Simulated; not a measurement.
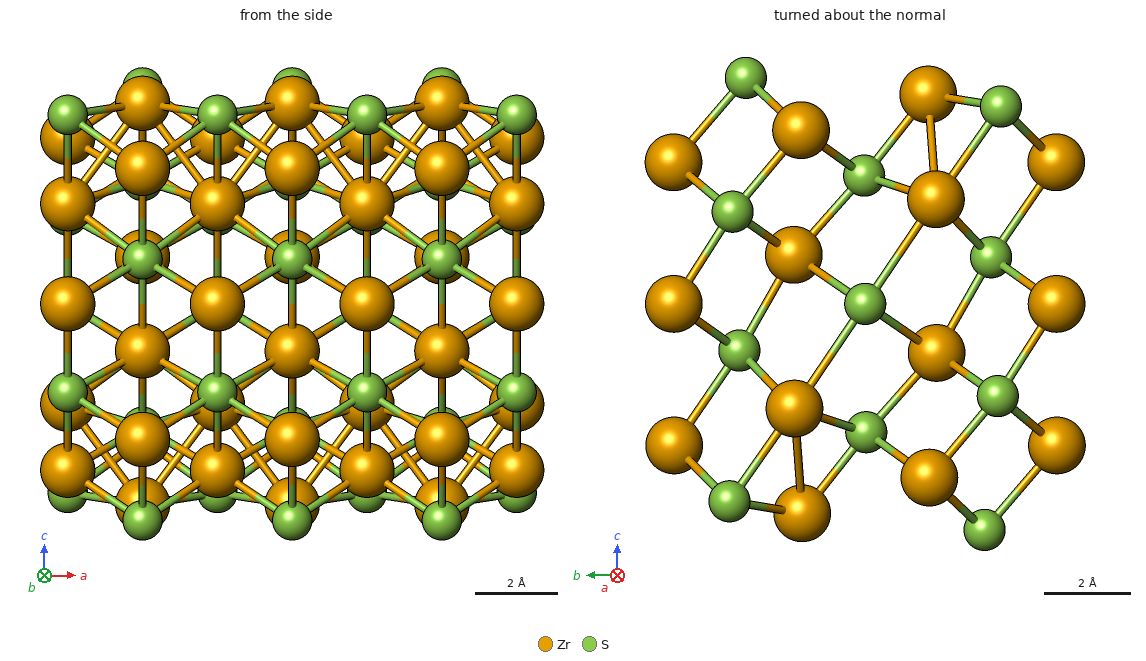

A ball-and-stick picture of a periodic slab, seen from the side and turned about the normal. The surface normal points up in side views; the vacuum is left out. 3×1 cells are drawn in the plane, with atoms at the edges repeated.

The cell holds 11 Zr, 11 S. The slab was cut from bulk ZrS (Fm-3m).

Question: How far apart are the outermost atoms along the normal?

Answer: About 11 Å from the lowest to the highest atom.

Question: What is the orientation of the surface?

Answer: (2 1 1).

The calculation used DFT PBEsol, scalar-relativistic, plane waves, PAW, with a 420 eV plane-wave basis, a 10×4×1 k-point grid, Gaussian smearing of 0.1 eV, no spin polarisation.

Question: Estimate the work function for the two faces.

Answer: 3.96 eV on both faces.

Starting structure: a structure based on an entry of the Crystallography Open Database, from which, or from its relaxed cell, a slab was cut. The atoms were relaxed in a fixed cell with DFT PBEsol, scalar-relativistic, plane waves, PAW.

Cost: the PBEsol relaxation behind this (22 atoms in its input) took 20 min of wall time on 2 threads of Intel Xeon Platinum 8259CL (Skylake/Cascade Lake), with a peak memory of 2.3 GiB. The host was shared, so the time is rough. The program was a development build.
